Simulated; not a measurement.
**GW calculation of MoS2**

The run: GW calculation of MoS2 (R3m, 3 atoms in the cell). Method and program: DFT, LDA, plane waves, PAW, no spin polarisation.

The structure derives from an entry of the Crystallography Open Database. The geometry comes from this level: r2scan-rvv10. It belongs to a series of runs on one base structure; here: G0W0 settings.

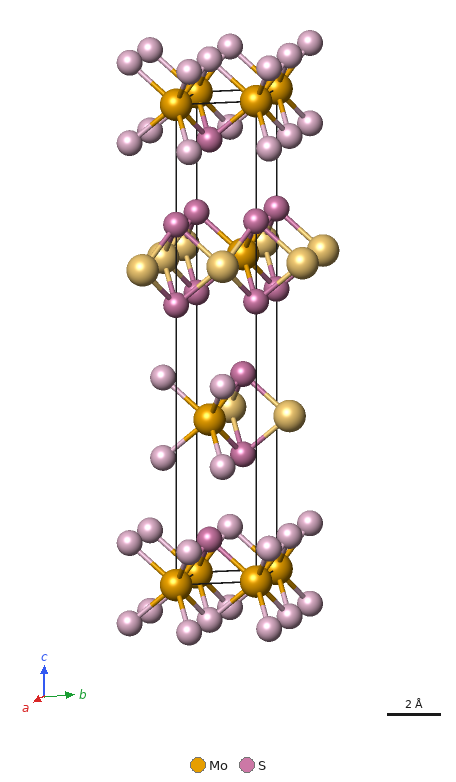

The structure as given in the input (ball-and-stick view of the cell 3 times as large as that of the calculation, set on its symmetry axes, seen slightly off an axis; neighbours outside the cell are drawn fainter).

## Key numbers

| quantity | value |
| --- | --- |
| outcome | converged |
| space group (tolerance 0.01 Å) | R3m (160) |
| electrons treated | 26 |
| free energy | −6584.9055 eV |
| Fermi energy | 10.556 eV |
| gap on the k-point mesh | 1.17 eV |
| quasiparticle gap on the mesh | 1.57 eV |
| hardware | 4 threads of Arm Neoverse N1, 98 GiB of memory available, shared host |
| wall time | 16 s (CPU time 57 s) |
| peak memory | 0.38 GiB |

## Remarks

Settings noted for this run: G0W0 settings. The GW levels are not extrapolated in basis or mesh.

## Input file
```yaml
crystal:
  lattice:
    - [1.5875903435, 0.9165957122, 6.193928007]
    - [-1.5875903435, 0.9165957122, 6.193928007]
    - [0.0, -1.8331914244, 6.193928007]
  atoms:
    - { symbol: Mo, position: [9.65174e-05, 9.65174e-05, 9.65174e-05] }
    - { symbol: S, position: [0.2497906771, 0.2497906771, 0.2497906771] }
    - { symbol: S, position: [0.4171128055, 0.4171128055, 0.4171128055] }
kpoints:
  mp_grid: { grid: [4, 4, 4] }
hamiltonian:
  xc: lda
scf:
  occupations: { method: fixed }
gw:
  n_empty_bands: 25
  ecut_chi: 100
  qp_bands: [v1, c1]
  qp_kpoints: band_edges
  screening: { model: contour_deformation }
```

Launched with:
```bash
dft run input.yaml --threads 4 --pin off --max-ram 3686MiB --backend cpu --events-out ev --progress --plain --runs-dir out
```

## Output
```
Engine: dft, aarch64-unknown-linux-gnu
Pseudopotentials: kind: paw
Pseudopotential: Mo, paw, valence charge 14, recommended cutoff 420 eV (normal), Mo.paw
Pseudopotential: S, paw, valence charge 6, recommended cutoff 420 eV (normal), S.paw
Functional definition: SPW92
  exchange = slater_x
  correlation = pw_c
Crystal: 3 atoms, lattice volume = 54.080 Å³
Basis set: ecut = 420 eV, 1035 PW (Γ)
Bands: 17, of which v1, the nominal top of the filled ones, is band 13 counted from 1 (12 counted from 0)
Symmetry: 6 space group operations
Space group: R3m (ITA 160), of the structure as read, at distance tolerance 3.8e-5 Å
k-points: 13 of 64 (time reversal used)
Non-local potential: Mo, projectors of the file, l = 0: 3, l = 1: 2, l = 2: 2, l = 3: 1
Non-local potential: S, projectors of the file, l = 0: 2, l = 1: 2, l = 2: 2
PAW form: soft (Blöchl's): semilocal exchange-correlation on the pseudo side does not see the compensation charge
PAW frozen core: Mo, regenerated for the run's functional, and the local potential with it (the file was generated under x = pbe(κ = 0.804, μ = 0.2195149727645171), c = pbe(β = 0.06672455060314922))
PAW frozen core: S, regenerated for the run's functional, and the local potential with it (the file was generated under x = pbe(κ = 0.804, μ = 0.2195149727645171), c = pbe(β = 0.06672455060314922))
PAW one-centre angular grid: Mo, 590 points (default); XC on 64 Gauss nodes
PAW one-centre angular grid: S, 110 points (default); XC on 64 Gauss nodes
Initial density: superposition of atomic densities (neutral atoms: chi_scale 0, normalization atom), corrected by the library's trained network
Initial wavefunctions: pseudopotential atomic-orbital guess
Functional: x = slater, c = lda
SCF iter   1: F=—  HF=-6584.906095 eV  |F-HF|=—  |Δ(HF+E_count)|=         —  Δρ=7.85e-3  dr2=2.16e-2  ethr=1.77e-3  ⟨swp⟩=4.8  Hψ=1031  notcnv=0  defer=24
preconditioner: auto → none  [insulator: Δε(μ)=1.159 eV  Ē_g=8.081 eV  n_scr=16 (ndim 8)  ℏωp=21.4 eV  f_vac=0.017  ε∞_Penn≈8.0]
SCF iter   2: F=—  HF=-6584.913346 eV  |F-HF|=—  |Δ(HF+E_count)|=   7.25e-3  Δρ=6.83e-3  dr2=5.82e-2  ethr=8.30e-5  ⟨swp⟩=2.9  Hψ=470  notcnv=0  defer=26
SCF iter   3: F=—  HF=-6584.906797 eV  |F-HF|=—  |Δ(HF+E_count)|=   6.55e-3  Δρ=3.74e-3  dr2=1.19e-2  ethr=8.30e-5  ⟨swp⟩=2.2  Hψ=344  notcnv=0  defer=26
SCF iter   4: F=—  HF=-6584.905610 eV  |F-HF|=—  |Δ(HF+E_count)|=   1.19e-3  Δρ=1.14e-3  dr2=7.67e-4  ethr=4.57e-5  ⟨swp⟩=2.0  Hψ=247  notcnv=0  defer=26
SCF iter   5: F=—  HF=-6584.905548 eV  |F-HF|=—  |Δ(HF+E_count)|=   6.18e-5  Δρ=2.33e-4  dr2=3.26e-5  ethr=2.95e-6  ⟨swp⟩=2.6  Hψ=296  notcnv=0  defer=23
SCF iter   6: F=—  HF=-6584.905545 eV  |F-HF|=—  |Δ(HF+E_count)|=   2.78e-6  Δρ=9.75e-5  dr2=2.93e-6  ethr=1.25e-7  ⟨swp⟩=2.2  Hψ=304  notcnv=0
SCF iter   7: F=—  HF=-6584.905545 eV  |F-HF|=—  |Δ(HF+E_count)|=   1.67e-7  Δρ=3.05e-5  dr2=2.76e-7  ethr=1.13e-8  ⟨swp⟩=2.0  Hψ=305  notcnv=0
SCF iter   8: F=-6584.905545 eV  HF=-6584.905545 eV  |F-HF|=1.85e-9  |Δ(HF+E_count)|=   4.07e-8  Δρ=7.45e-6  dr2=1.53e-8  ethr=3.85e-10  ⟨swp⟩=4.1  Hψ=718  notcnv=0
SCF 1 converged in 8 iterations: F = -6584.905545 eV  dr2 = 1.53e-8
  greatest PAW one-centre occupation: 0.999 electrons in one spin orbital (limit 2), on the Mo atom at site 0 (counted from 0), in its partial waves of l = 0
NSCF: frozen V_eff on 13 k-points
G₀W₀ screening: q 1/13
G₀W₀ screening: q 2/13 (q-point 5)
G₀W₀ screening: q 3/13 (q-point 2)
G₀W₀ screening: q 4/13
G₀W₀ screening: q 5/13 (q-point 6)
G₀W₀ screening: q 6/13 (q-point 9)
G₀W₀ screening: q 7/13 (q-point 10)
G₀W₀ screening: q 8/13 (q-point 11)
G₀W₀ screening: q 9/13 (q-point 12)
G₀W₀ screening: q 10/13 (q-point 3)
G₀W₀ screening: q 11/13 (q-point 7)
G₀W₀ screening: q 12/13 (q-point 8)
G₀W₀ screening: q 13/13
G₀W₀ self-energy: k 1/11
G₀W₀ self-energy: k 2/11
G₀W₀ self-energy: k 3/11
G₀W₀ self-energy: k 4/11
G₀W₀ self-energy: k 5/11
G₀W₀ self-energy: k 6/11
G₀W₀ self-energy: k 7/11
G₀W₀ self-energy: k 8/11
G₀W₀ self-energy: k 9/11
G₀W₀ self-energy: k 10/11
G₀W₀ self-energy: k 11/11
NSCF: frozen V_eff on 1 k-points
NSCF: frozen V_eff on 1 k-points
NSCF: frozen V_eff on 1 k-points
SCF converged after 8 iterations
Free energy (F): -6584.905545 eV
Harris-Foulkes:  -6584.905545 eV  (|F-HF|=1.85e-9)
Internal energy: -6584.905545 eV  (E = F + TS)
E sigma→0 (E₀):  -6584.905545 eV
Fermi energy:    10.556330 eV
--- Per-component energies (eV) ---
  E_band       = -165.400132
  E_kinetic    = 656.437049
  E_local      = -2006.867775  (includes V_loc(G=0)·N_el)
  E_nonlocal   = 206.196708
  E_hartree    = 770.936821
  E_xc         = -375.669658
  E_vxc        = -405.084717  (∫ρ·V_xc dr)
  E_paw        = -4226.670124  (= ΣΔE_a)
  E_vpaw       = -157.951710  (= ΣTr[D̂ρ^β])
  E_aug_tail   = 0.000028  (compensation charges beyond the density's cutoff)
  E_ewald      = -1610.047804
  E_core_change = 0.779211  (= ΣΔE_core)
  E_smearing   = -0.000000  (= −TS)
  E_closure    = -0.000000  (closes the sum)
  Σ components = -6584.905545   (vs F -6584.905545, Δ=0.00e0)
--- Band table (eV; the first three rows and the last of 13) ---
  k-point 0: bands = ["-50.8548", "-25.0629", "-24.8443", "-24.8443", "-4.3922", "-2.7162", "3.6493", "7.1904", "7.1904", "8.2972", "8.2972", "9.3210", "9.3736", "12.5585", "12.5585", "12.9481", "12.9481"]
  k-point 1: bands = ["-50.8352", "-25.0409", "-25.0238", "-24.8893", "-3.5268", "-2.4450", "4.4168", "5.9145", "6.4612", "7.2939", "8.0544", "8.9234", "9.0549", "11.7261", "12.2953", "13.0712", "13.5358"]
  k-point 2: bands = ["-50.8155", "-25.2315", "-24.9844", "-24.9339", "-2.3978", "-2.1191", "3.9067", "5.0464", "5.6012", "6.5999", "8.2442", "8.9518", "9.0982", "12.1114", "12.5180", "13.9212", "13.9725"]
  k-point 12: bands = ["-50.8548", "-25.0630", "-24.8443", "-24.8443", "-4.1461", "-3.1306", "4.6455", "7.0486", "7.1763", "7.1763", "8.3244", "8.3244", "10.5563", "12.6491", "12.6491", "12.8215", "12.8215"]
--- G₀W₀: contour deformation, 6 samples at zero and on the imaginary axis and 1 off it, 64 q-points, 25 empty bands' worth ---
  eigenvalues of the whole cell's RPA ε∞ on this k-mesh (on a slab, of 1 + 4πα/V) = 6.0992, 12.6065, 12.6065; static W/v taken at q = 0 is 0.050558
  gw.qp_kpoints: band_edges: 11 of 13 stored k-points solved, in 1 pass; an edge of the gap read off the rows below is read off those points alone
    valence top: of the k-points left out ik 0 came nearest to being solved in a further pass, in band 13 (counted from 1, as in the quasiparticle table): it holds the edge there only if its correction is more favourable than any solved in that band by at least 1.172 eV; those differ by 0.285 eV
    conduction bottom: of the k-points left out ik 11 came nearest to being solved in a further pass, in band 14 (counted from 1, as in the quasiparticle table): it holds the edge there only if its correction is more favourable than any solved in that band by at least 0.502 eV; those differ by 0.348 eV
    ik  band        ε_KS         Σx   Σc(E_QP)       V_xc       Z   E_QP_lin       E_QP  E_QP is
     1    13      9.0549   -19.1618     2.1597   -17.8052  0.7380     9.8495     9.8580  root
     1    14     11.7261   -13.5494    -3.3171   -18.2331  0.7499    13.1316    13.0926  root
     2    13      9.0982   -18.0359     2.0617   -16.6858  0.7469     9.8024     9.8098  root
     2    14     12.1114   -16.3801    -3.9668   -22.0544  0.7281    13.9092    13.8190  root
     3    13      9.1924   -19.3406     2.0646   -18.1190  0.7378    10.0256    10.0355  root
     3    14     11.8636   -13.7413    -3.3901   -18.5197  0.7480    13.2941    13.2518  root
     4    13      9.3003   -19.5045     1.7607   -18.7219  0.7404    10.2674    10.2784  root
     4    14     11.9690   -14.9046    -3.3592   -19.7458  0.7405    13.5060    13.4510  root
     5    13      9.3235   -19.5076     1.7576   -18.7194  0.7413    10.2825    10.2929  root
     5    14     11.7274   -14.4162    -3.2154   -19.0755  0.7461    13.2166    13.1713  root
     6    13      9.2699   -18.1772     2.0803   -16.7902  0.7495     9.9566     9.9632  root
     6    14     12.0672   -16.4052    -3.9399   -22.0600  0.7289    13.8711    13.7820  root
     7    13     10.2732   -19.4210     1.6047   -18.7044  0.7451    11.1548    11.1613  root
     7    14     12.5967   -13.6289    -3.5543   -18.6024  0.7463    14.0653    14.0159  root
     8    13      9.1406   -19.1885     2.0132   -18.0362  0.7377     9.9915    10.0014  root
     8    14     12.1970   -14.0707    -3.5547   -19.0494  0.7429    13.6743    13.6210  root
     9    13      9.1994   -18.1730     2.0797   -16.7970  0.7481     9.8963     9.9032  root
     9    14     12.0872   -16.3898    -3.9518   -22.0531  0.7286    13.8882    13.7987  root
    10    13      9.1884   -19.3212     1.9761   -18.2345  0.7368    10.0669    10.0779  root
    10    14     12.1222   -14.4468    -3.4041   -19.2776  0.7398    13.5986    13.5490  root
    12    13     10.5563   -19.7892     1.3881   -19.3684  0.7436    11.5178    11.5236  root
    12    14     12.6491   -13.6275    -3.5855   -18.6323  0.7456    14.1192    14.0683  root
```

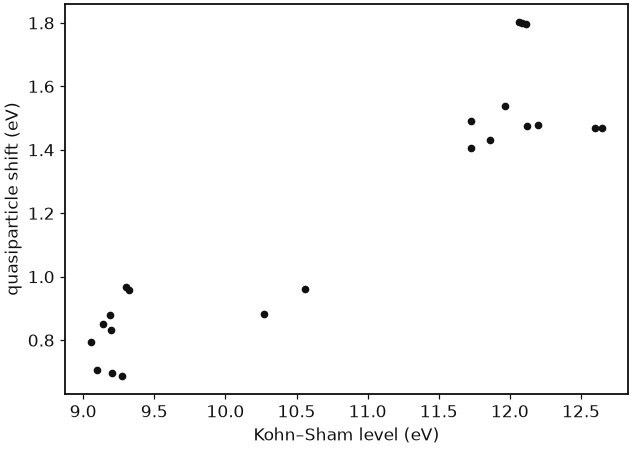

Quasiparticle corrections (linearised) against the Kohn–Sham levels, for the bands and k-points computed. On this mesh the gap goes from 1.17 to 1.57 eV.
